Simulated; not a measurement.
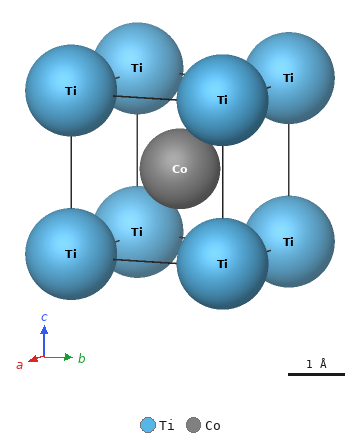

Fig. 1: The structure (spheres-only view of the cell of the calculation, seen slightly off an axis). An atom can appear more than once, as a periodic image.

## Single-point calculation of TiCo

System: TiCo (2 atoms in the cell).
Method: DFT PBE, spin-orbit coupling, plane waves, PAW.

The structure derives from a Materials Project entry. It belongs to a series of runs on one base structure; here: atom 1 (Ti) moved 0.05 A along z. Figures and captions count atoms from 1; the log counts them from 0 in places.

## Input
```yaml
crystal:
  lattice:
    - [2.9850037129, 0.0, 0.0]
    - [0.0, 2.9850037129, 0.0]
    - [0.0, 0.0, 2.9850037129]
  atoms:
    - { symbol: Ti, position: [0.0, 0.0, 0.0167503979], spin: 0.05, spin_axis: [0.0, 0.0, 1.0] }
    - { symbol: Co, position: [0.5, 0.5, 0.5], spin: 1.01, spin_axis: [0.0, 0.0, 1.0] }
basis:
  ecutwfc: 420
  ecutrho_ratio: 4
kpoints:
  mp_grid: { grid: [12, 12, 12] }
hamiltonian:
  xc: pbe
scf:
  occupations: { method: gaussian, width: 0.05 }
  lower_state_search: "off"
output:
  forces: true
  stress: true
  eigenvalues: true
  populations: true
  write_density: true
  write_potential: true
  elf: true
  volumetric_format: npy
magnetization:
  noncollinear: true
  spin_orbit: true
checkpoint:
  read: start.run
  write: ck
  compress: false
  write_wavefunctions: false
  write_every: 100000
```

Launch command:
```bash
dft run input.yaml --threads 4 --pin off --max-ram 7168MiB --backend cpu --events-out ev --progress --plain --runs-dir out
```

## Output
```
Warning: output.stress: scf.convergence.dr2_threshold = 1e-7 eV (the SCF's general default) is looser than the 2e-10 eV advised for a printed stress (1e-10 eV for each atom of the cell: 2). What an SCF threshold leaves in a stress goes as its square root, and in the free energy as the threshold itself, and one threshold admits the most on a small cell: of the crystals measured, under no hybrid functional and no lock of the moments, on runs that ended without the residual-converged pass, on stresses that held no estimate of that error, the worst erred by over 100 MPa in a component at 1e-7 eV an atom and by under 5 at 1e-10. Set scf.convergence.dr2_threshold to 2e-10 eV or tighter. The threshold is an SCF's pass mark: one that does not reach it within its budget of iterations ends unconverged, or closes short of it on a stop that the run arms, and scf.convergence.dr2_threshold's page says what that costs each kind of run
Warning: checkpoint.read: the run can stay near the saved state's solution: 1 site(s) moved relative to the saved geometry (max |Δs| = 1.675e-2 fractional); the SCF starts from the saved state under `checkpoint.density_extrapolation: transplant`, in force with no word given. A run without `checkpoint.read` takes nothing of the state. A lower free energy from it at the same positions (and U, V and field ramp, if any), with starting moments typed, shows a solution that this start missed, and an equal or higher one rules none out (checkpoint.read, Limitations, in the input reference)
Engine: dft, aarch64-unknown-linux-gnu
Pseudopotentials: kind: paw_fr
Pseudopotential: Ti, paw_fr, valence charge 12, recommended cutoff 420 eV (normal), Ti.paw#standard-fr
Pseudopotential: Co, paw_fr, valence charge 17, recommended cutoff 420 eV (normal), Co.paw#standard-fr
Functional definition: PBE
  parameter kappa = 0.804
  parameter beta = 0.06672455060314922
  exchange = pbe_x(kappa = kappa, mu = beta*pi^2/3)
  correlation = pbe_c(beta = beta)
Crystal: 2 atoms, lattice volume = 26.597 Å³
Basis set: ecut = 420 eV, 485 PW (Γ), exchange–correlation on 40×40×40 points (8 copies of the dense FFT grid, shifted against one another)
Bands: 38, of which v1, the nominal top of the filled ones, is band 29 counted from 1 (28 counted from 0)
Symmetry: 4 space group operations + 4 with time reversal
Magnetic group: BNS 99.167 (UNI 827), of the structure as read, at distance tolerance 3.0e-5 Å
k-points: 246 of 1728 (time reversal used)
Projection manifold: j_resolved (fully-relativistic pseudo-atomic orbitals)
Non-local potential: Ti, projectors of the file, l = 0: 3, l = 1: 4, l = 2: 6, l = 3: 2
Non-local potential: Co, projectors of the file, l = 0: 3, l = 1: 4, l = 2: 6, l = 3: 2
PAW form: soft (Blöchl's): semilocal exchange-correlation on the pseudo side does not see the compensation charge
PAW one-centre angular grid: Ti, 590 points (default); XC on 96 Gauss nodes
PAW one-centre angular grid: Co, 590 points (default); XC on 64 Gauss nodes
Initial density: read from a saved state, or passed on in memory by an earlier SCF of this step, an earlier step, the calling program or the single point that the run made first, carried with its atoms to this geometry
Starting moments: Σ|m| = 1.06 μB on 2 of 2 sites; this step starts from the density that it was given
Initial wavefunctions: pseudopotential atomic-orbital guess
Functional: x = pbe(κ = 0.804, μ = 0.2195149727645171), c = pbe(β = 0.06672455060314922)
iter 1 solved again at ethr=1.56e-5 eV; its pass at ethr=3.10e-3 eV (dr2=4.52e-3 eV) is discarded
SCF iter   1: F=—  HF=-7626.937809 eV  |F-HF|=—  |Δ(HF+E_count)|=         —  Δρ=4.39e-3  dr2=4.09e-3  dr2_m=3.95e-5  ethr=1.56e-5  |M|=8.87e-1 ∫|m|=1.08e0 μB  |m|>n=0.0e0 m-floor=0.0e0 τ_xc=8.9e-4 mc-row=0.0e0  β_m=0.30  ⟨swp⟩=1.9  Hψ=58155  notcnv=0
preconditioner: auto → none  [metal: Δε(μ)=0.007 eV  Ē_g=4.077 eV  σ=0.050 eV  W_gap=0.08  n_scr=6 (ndim 8)  ℏωp=26.0 eV  f_vac=0.000  D(μ)=2.41/eV (n_scr^D=26)]
SCF iter   2: F=—  HF=-7626.936899 eV  |F-HF|=—  |Δ(HF+E_count)|=   9.10e-4  Δρ=3.71e-3  dr2=2.88e-3  dr2_m=4.45e-5  ethr=1.41e-5  |M|=8.91e-1 ∫|m|=1.08e0 μB  |m|>n=0.0e0 m-floor=0.0e0 τ_xc=8.9e-4 mc-row=0.0e0  β_m=0.40  ⟨swp⟩=1.1  Hψ=9761  notcnv=0
SCF iter   3: F=—  HF=-7626.939690 eV  |F-HF|=—  |Δ(HF+E_count)|=   2.79e-3  Δρ=1.60e-2  dr2=6.00e-2  dr2_m=1.78e-3  ethr=9.92e-6  |M|=8.67e-1 ∫|m|=1.05e0 μB  |m|>n=0.0e0 m-floor=0.0e0 τ_xc=8.9e-4 mc-row=0.0e0  β_m=0.14  ⟨swp⟩=2.0  Hψ=14726  notcnv=0  recentre
SCF iter   4: F=—  HF=-7626.936571 eV  |F-HF|=—  |Δ(HF+E_count)|=   3.12e-3  Δρ=1.32e-3  dr2=2.28e-4  dr2_m=8.10e-6  ethr=9.92e-6  |M|=8.88e-1 ∫|m|=1.08e0 μB  |m|>n=0.0e0 m-floor=0.0e0 τ_xc=8.9e-4 mc-row=0.0e0  β_m=0.43  ⟨swp⟩=2.0  Hψ=14664  notcnv=0  defer=2
SCF iter   5: F=—  HF=-7626.936573 eV  |F-HF|=—  |Δ(HF+E_count)|=   1.94e-6  Δρ=3.36e-4  dr2=2.12e-5  dr2_m=4.42e-7  ethr=7.87e-7  |M|=8.89e-1 ∫|m|=1.08e0 μB  |m|>n=0.0e0 m-floor=0.0e0 τ_xc=8.9e-4 mc-row=0.0e0  β_m=0.41  ⟨swp⟩=2.3  Hψ=14803  notcnv=0  defer=2
SCF iter   6: F=—  HF=-7626.936562 eV  |F-HF|=—  |Δ(HF+E_count)|=   1.08e-5  Δρ=1.44e-4  dr2=1.92e-6  dr2_m=1.27e-6  ethr=7.31e-8  |M|=8.88e-1 ∫|m|=1.08e0 μB  |m|>n=0.0e0 m-floor=0.0e0 τ_xc=8.9e-4 mc-row=0.0e0  β_m=0.70  ⟨swp⟩=1.1  Hψ=9438  notcnv=0  defer=2
SCF iter   7: F=—  HF=-7626.936562 eV  |F-HF|=—  |Δ(HF+E_count)|=   4.68e-7  Δρ=1.21e-4  dr2=3.24e-6  dr2_m=8.27e-7  ethr=6.61e-9  |M|=8.88e-1 ∫|m|=1.08e0 μB  |m|>n=0.0e0 m-floor=0.0e0 τ_xc=8.9e-4 mc-row=0.0e0  β_m=0.70  ⟨swp⟩=1.4  Hψ=9796  notcnv=0  defer=2
SCF iter   8: F=—  HF=-7626.936562 eV  |F-HF|=—  |Δ(HF+E_count)|=   1.23e-7  Δρ=8.17e-5  dr2=2.15e-6  dr2_m=2.92e-7  ethr=6.61e-9  |M|=8.88e-1 ∫|m|=1.08e0 μB  |m|>n=0.0e0 m-floor=0.0e0 τ_xc=8.9e-4 mc-row=0.0e0  β_m=0.61  ⟨swp⟩=2.1  Hψ=12432  notcnv=0  defer=2
SCF iter   9: F=—  HF=-7626.936562 eV  |F-HF|=—  |Δ(HF+E_count)|=   1.47e-7  Δρ=2.96e-5  dr2=1.28e-7  dr2_m=2.73e-8  ethr=6.61e-9  |M|=8.88e-1 ∫|m|=1.08e0 μB  |m|>n=0.0e0 m-floor=0.0e0 τ_xc=8.9e-4 mc-row=0.0e0  β_m=0.59  ⟨swp⟩=2.0  Hψ=11679  notcnv=0  defer=2
SCF iter  10: F=-7626.936562 eV  HF=-7626.936562 eV  |F-HF|=1.93e-9  |Δ(HF+E_count)|=  5.36e-10  Δρ=5.91e-6  dr2=2.23e-9  dr2_m=2.13e-9  ethr=3.45e-10  |M|=8.88e-1 ∫|m|=1.08e0 μB  |m|>n=0.0e0 m-floor=0.0e0 τ_xc=8.9e-4 mc-row=0.0e0  ⟨swp⟩=7.1  Hψ=49398  notcnv=0
SCF 1 converged in 10 iterations: F = -7626.936562 eV  dr2 = 2.23e-9
  greatest PAW one-centre occupation: 1.000 electrons in one spin orbital (limit 2), on the Co atom at site 1 (counted from 0), in its partial waves of l = 0
```

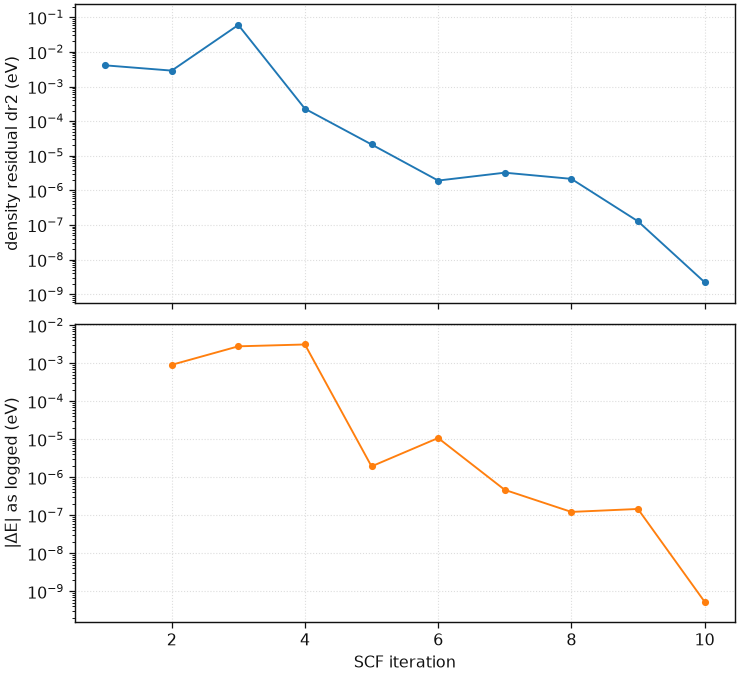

Fig. 2: Convergence of the self-consistent field: density residual dr2 and size of the energy change against the SCF iteration. The residual comes down, with one marked jump up, by a factor of about 20, at step 3.

```
SCF converged after 10 iterations
Magnetization: |M| = 0.8880 μB,  M = (-0.0000, +0.0000, +0.8880) μB
Absolute magnetization: 1.0838 μB (∫|m|, with the PAW one-centre terms)
  site 0: m = (-0.0000, -0.0000, -0.0166) μB, |m| = 0.0166 μB  (R = 1.05 Å)
  site 1: m = (-0.0000, -0.0000, +0.9690) μB, |m| = 0.9690 μB  (R = 1.05 Å)
Free energy (F): -7626.936562 eV
Harris-Foulkes:  -7626.936562 eV  (|F-HF|=1.93e-9)
Internal energy: -7626.933555 eV  (E = F + TS)
E sigma→0 (E₀):  -7626.935058 eV
Entropy (-TS):   -0.003008 eV (-1.504 meV/atom)
Fermi energy:    16.708073 eV
--- Per-component energies (eV) ---
  E_band       = -404.581100
  E_kinetic    = 729.252211
  E_local      = -3882.065225  (includes V_loc(G=0)·N_el)
  E_nonlocal   = 459.714677
  E_hartree    = 1638.699580
  E_xc         = -257.705409
  E_vxc        = -328.764935  (∫ρ·V_xc dr)
  E_paw        = -2562.966499  (= ΣΔE_a)
  E_vpaw       = -660.115352  (= ΣTr[D̂ρ^β])
  E_aug_tail   = 0.000180  (compensation charges beyond the density's cutoff)
  E_ewald      = -3751.863070
  E_smearing   = -0.003008  (= −TS)
  E_closure    = 0.000000  (closes the sum)
  Σ components = -7626.936562   (vs F -7626.936562, Δ=0.00e0)
--- Forces (eV/Å), atoms counted from 1 ---
  atom   1  Ti     0.00000000    -0.00000000    -0.25227604
  atom   2  Co    -0.00000000    -0.00000000     0.25229240
  max |Σ_I F_I| component: 1.64e-5 eV/Å
--- Stress (GPa, compression-positive) ---
        0.159889       0.000000      -0.000000
        0.000000       0.159889       0.000000
       -0.000000       0.000000       0.060014
  P = ⅓ Tr σ = 0.1266 GPa (1.266 kbar)
--- Band table (eV; the first three rows and the last of 246) ---
  k-point 0: bands = ["-79.0814", "-77.9374", "-43.3388", "-43.0150", "-41.7447", "-41.2039", "-40.8805", "-40.6302", "-40.4201", "-40.4156", "-16.9743", "-16.9722", "-16.3142", "-16.3122", "-16.3106", "-16.3085", "8.9421", "8.9482", "12.4526", "12.4615", "13.1402", "13.1526", "14.7502", "14.7727", "14.8156", "15.3181", "15.3474", "15.3891", "17.1436", "17.1633", "17.7216", "17.7397", "19.3407", "19.3588", "19.3676", "19.4457", "19.4778", "19.4847"]
  k-point 1: bands = ["-79.0813", "-77.9373", "-43.3390", "-43.0162", "-41.7446", "-41.2051", "-40.8846", "-40.6300", "-40.4150", "-40.4124", "-16.9800", "-16.9782", "-16.3257", "-16.3241", "-16.3127", "-16.3071", "9.0801", "9.0859", "12.5063", "12.5219", "13.2062", "13.2147", "14.7396", "14.7943", "14.8054", "15.3080", "15.3729", "15.3795", "17.1043", "17.1675", "17.6617", "17.7505", "19.1537", "19.1855", "19.2513", "19.2785", "19.3453", "19.4429"]
  k-point 2: bands = ["-79.0811", "-77.9371", "-43.3394", "-43.0194", "-41.7442", "-41.2083", "-40.8957", "-40.6296", "-40.4037", "-40.4015", "-16.9973", "-16.9961", "-16.3607", "-16.3592", "-16.3087", "-16.3030", "9.4844", "9.4889", "12.6615", "12.6844", "13.3748", "13.4005", "14.7123", "14.7793", "14.8543", "15.2831", "15.3562", "15.4449", "16.9338", "17.2093", "17.4339", "17.8168", "18.7037", "18.7389", "18.7841", "18.8212", "19.2621", "19.3529"]
  k-point 245: bands = ["-79.0772", "-77.9332", "-43.3559", "-43.0323", "-41.7640", "-41.2235", "-40.9000", "-40.6505", "-40.3288", "-40.3247", "-17.1928", "-17.1897", "-16.5478", "-16.5446", "-16.5421", "-16.5391", "13.8285", "13.8476", "13.8712", "14.3144", "14.3451", "14.3575", "14.5345", "14.5373", "14.5816", "14.5819", "14.5819", "14.5880", "15.1766", "15.1767", "16.7346", "16.7391", "19.8350", "19.8361", "19.8913", "19.8933", "23.4872", "23.7883"]
--- Löwdin populations: 2 sites ---
  site symbol       q [e]
     0     Ti     11.8323
     1     Co     16.8065
  spilling = 0.012454 (of n_electrons = 29.000000)
```

## File populations.tsv
```
# site	symbol	l	j	q
# orbitals = lowdin
# n_electrons = 29.000000
# spilling = 0.012454
0	Ti	0_3S	0.5	1.930124
0	Ti	0_4S	0.5	0.942974
0	Ti	1_3P	0.5	1.997745
0	Ti	1_3P	1.5	3.995100
0	Ti	2_3D	1.5	1.206781
0	Ti	2_3D	2.5	1.759600
1	Co	0_3S	0.5	1.980213
1	Co	0_4S	0.5	0.918943
1	Co	1_3P	0.5	1.997993
1	Co	1_3P	1.5	3.995718
1	Co	2_3D	1.5	3.222177
1	Co	2_3D	2.5	4.691459
```

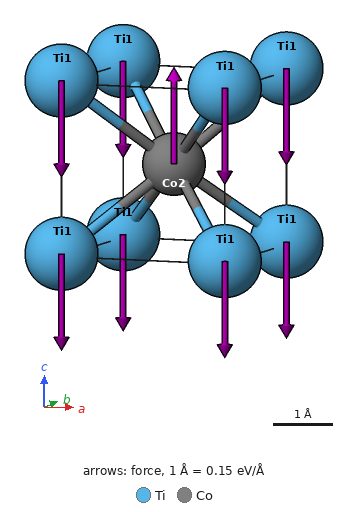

Fig. 3: Forces on the atoms as pink arrows (ball-and-stick view of the cell of the calculation, seen slightly off an axis; atoms are numbered from 1 in the order of the input). The largest act on Co2 (0.25 eV/Å); Ti1 (0.25 eV/Å). The geometry is not a stationary point of this energy.

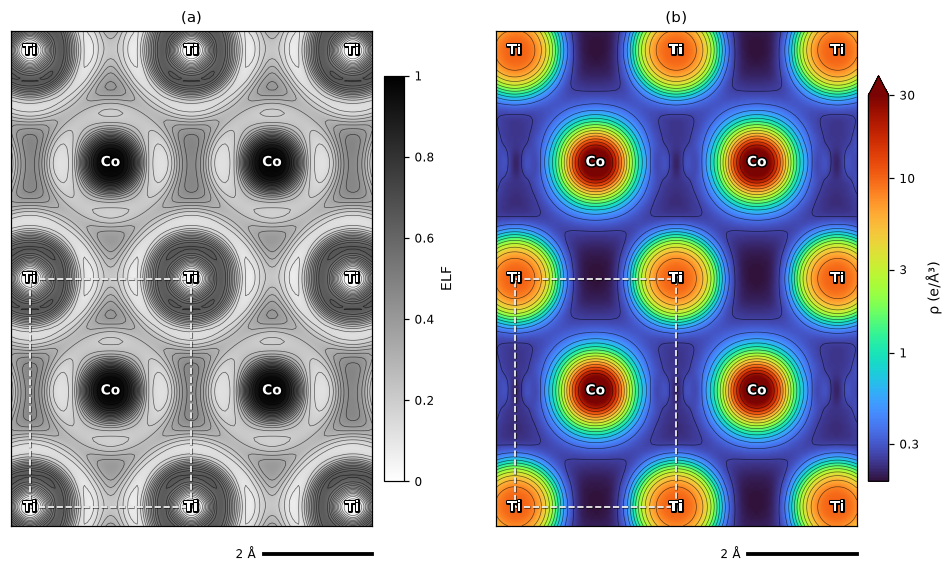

Fig. 4: (a) ELF; (b) valence charge density (pseudo) on the (101) plane of the calculation cell. Ti–Co (2.56 Å): ρ is about 0.3 e/Å³ halfway; the ELF is about 0.25 at the midpoint; no shared electron pair. Ti–Co (2.61 Å): ρ is about 0.28 e/Å³ halfway; the ELF is about 0.25 at the midpoint; no shared electron pair. Away from the nuclei the density in this plane falls to 0.18 e/Å³ at its lowest. The strong features right at Ti and Co lie inside the PAW spheres (semicore, d or f shells) and say nothing about bonding. The plotted fields are those of the smooth pseudo-waves, so they aren't physical inside the PAW spheres.

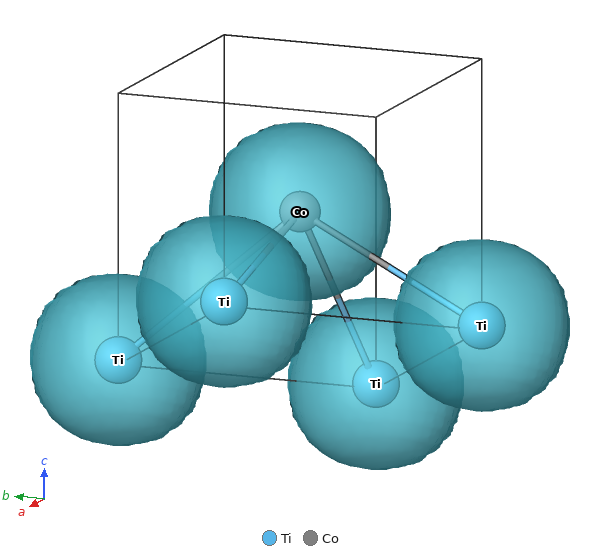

Fig. 5: Isosurface of the valence charge density (pseudo) at 0.5 e/Å³ (cyan), seen at an oblique angle. Sticks mark near contacts. The outline is the calculation cell. At this value the density breaks into separate islands; it holds about 80 % of the electrons treated as valence (semicore included). It is pinched off along the Ti–Co (2.56 Å) and Ti–Co (2.61 Å) contacts. On the grid the lowest density along these lines, outside the cores, is 0.3 e/Å³ (Ti–Co, 2.56 Å) and 0.27 e/Å³ (Ti–Co, 2.61 Å).

## Results in brief

| quantity | value |
| --- | --- |
| outcome | converged |
| space group (tolerance 0.01 Å) | P4mm (99) |
| electrons treated | 29 |
| free energy | −7626.9366 eV |
| Fermi energy | 16.708 eV |
| gap on the k-point mesh | none (metallic) |
| net moment of the cell | 0.89 μB |
| integrated absolute moment | 1.08 μB |
| pressure | 0.13 GPa |
| largest force (length of the vector) | 0.252 eV/Å |
| hardware | 4 threads of Arm Neoverse V2, 24 GiB of memory available, shared host |
| wall time | 23 s (CPU time 91 s) |
| peak memory | 0.82 GiB |

Warnings of the run: the SCF threshold is looser than advised for the printed stress.
